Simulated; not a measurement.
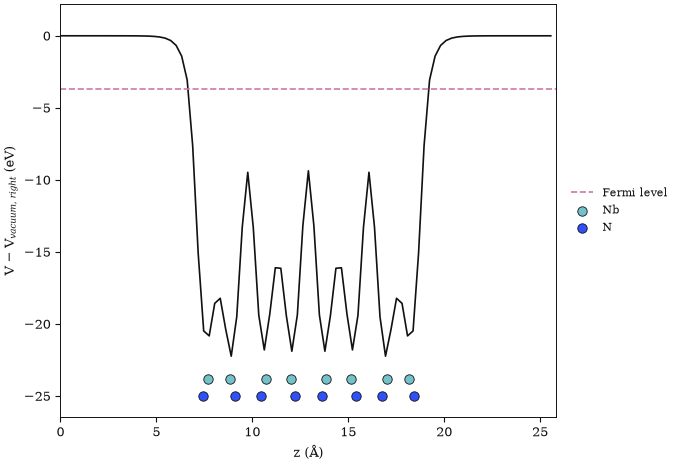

Plane-averaged electrostatic potential energy of an electron across the slab; circles at the bottom mark the heights of the atoms (positions after relaxation).

System: a (110) slab cut from NbN (Fm-3m), ended by NbN planes, 16 atoms in the cell. Starting structure of the relaxation:

```
Nb N
1.0
     3.09748    0.00000    0.00000
     0.00000    4.38050    0.00000
     0.00000    0.00000   25.84118
Nb N
8 8
Cartesian
  1.5487 0.0000 7.5000
  0.0000 2.1902 9.0487
  1.5487 0.0000 10.5975
  0.0000 2.1902 12.1462
  1.5487 0.0000 13.6950
  0.0000 2.1902 15.2437
  1.5487 0.0000 16.7924
  0.0000 2.1902 18.3412
  1.5487 2.1902 7.5000
  0.0000 0.0000 9.0487
  1.5487 2.1902 10.5975
  0.0000 0.0000 12.1462
  1.5487 2.1902 13.6950
  0.0000 0.0000 15.2437
  1.5487 2.1902 16.7924
  0.0000 0.0000 18.3412
```

Method: DFT PBEsol, scalar-relativistic, plane waves, PAW, no spin polarisation, 11×8×1 k mesh, 420 eV cutoff.

What is the work function?

Answer. The work function is 3.69 eV, the same on both faces. The two vacuum levels agree, so the slab has no net dipole along its normal.

How thick are slab and vacuum?

Answer. The outermost atoms are 11.0 Å apart, which leaves 14.8 Å of vacuum in a cell 25.8 Å high.

Time and hardware: the PBEsol relaxation behind this (16 atoms in its input) took 8.5 min of wall time on 2 threads of Arm Neoverse V2, with a peak memory of 1.1 GiB. Launch command: `dft run input.yaml --threads 2 --pin off --max-ram 5120MiB --backend cpu --events-out ev --progress --plain --runs-dir out`. The host was shared, and the program was a development build.
